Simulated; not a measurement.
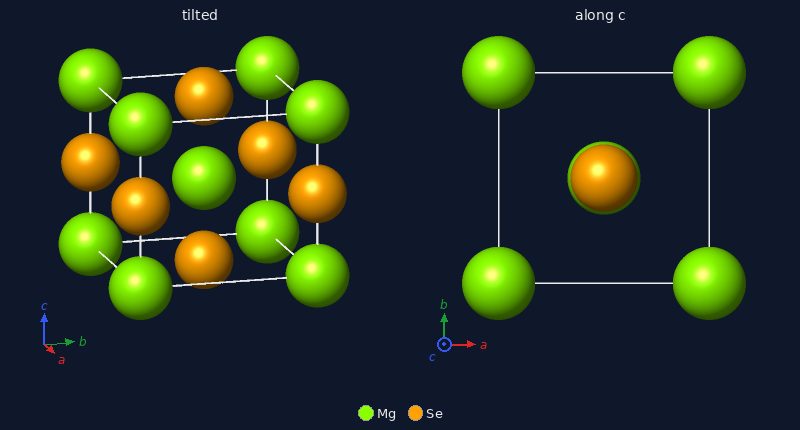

Spheres-only drawing of the structure, looking slightly off an axis and along the c axis. The outline marks the conventional unit cell.

MgSe, space group I4/mmm (No. 139), a = 4.45 Å, b = 4.45 Å, c = 4.09 Å, α = 90.00°, β = 90.00°, γ = 90.00°.

Results below were computed with DFT PBE, scalar-relativistic, plane waves, PAW; the settings were a basis cut at 420 eV, k-points about 0.21 Å⁻¹ apart, Gaussian smearing of 0.05 eV, no spin polarisation.

**Metal or not?**

A semiconductor at this level, with a gap of 2.40 eV on the k-mesh (the true edges may lie between mesh points, so the gap can be somewhat smaller).

**How far is the cell from zero pressure?**

The computed pressure is 36.0 GPa (compressed: it would expand). The stress isn't hydrostatic: its largest component is 107.9 GPa in size.

Its origin is a structure as deposited in the Crystallography Open Database. The cell was then strained or its atoms displaced on purpose. It was the input of a calculation with the program.

At this level of theory the run's own cell isn't at rest (compressed, at 36 GPa), so its distances can differ from those at equilibrium, the more so the softer the solid.

Run time: a run of the PBE single point behind this (2 atoms in its input) took 5.1 s (wall time) on one thread of Arm Neoverse V1, with a peak memory of 0.34 GiB. The command was `dft run input.yaml --threads 1 --pin off --max-ram 2560MiB --backend cpu --events-out ev --progress --plain --runs-dir out`. The host was shared, so the time is rough. The program was a development build.
